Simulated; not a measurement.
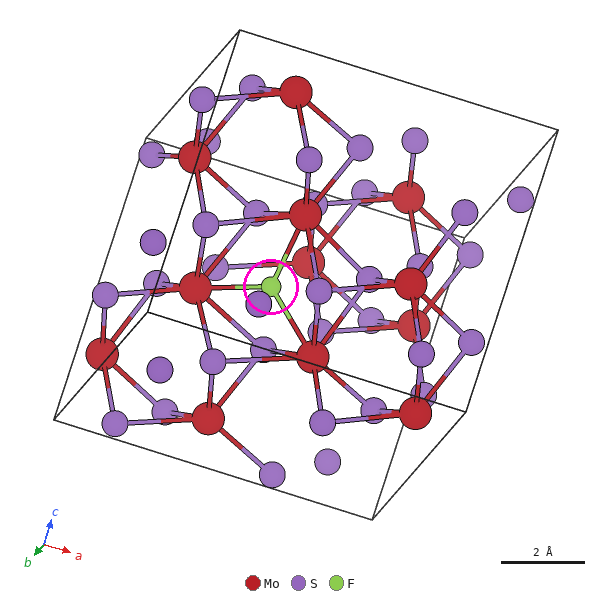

Shown here is a ball-and-stick view of the crystal, taken from a general direction. The wireframe shows the supercell. The host is MoS2, in a cell of 36 sites, and the cell is neutral. A ring marks the defect's site.

### Name the defect and give its surroundings.

An interstitial fluorine atom. It is bonded to three Mo in a trigonal planar arrangement at about 2.0 Å. Some metal-metal contacts may not be counted.

Run with an electronic-structure code, DFT PBE+D3(BJ), scalar-relativistic, plane waves, PAW and these settings: 420 eV cutoff, the zone sampled with 2×2×2 points, Gaussian smearing of 0.01 eV, collinear spins.

### Is the defect spin-polarised?

Yes, a net moment of 1.0 μB per cell in this solution.

The atoms were relaxed in the host's cell with the program, DFT PBE+D3(BJ), scalar-relativistic, plane waves, PAW.

Run time: the PBE+D3(BJ) relaxation behind this (37 atoms in its input) took 2.7 min (wall time) on 4 threads of AMD EPYC 9R45 (Zen 5), with a peak memory of 3 GiB. The machine was shared, and the program was a development build.
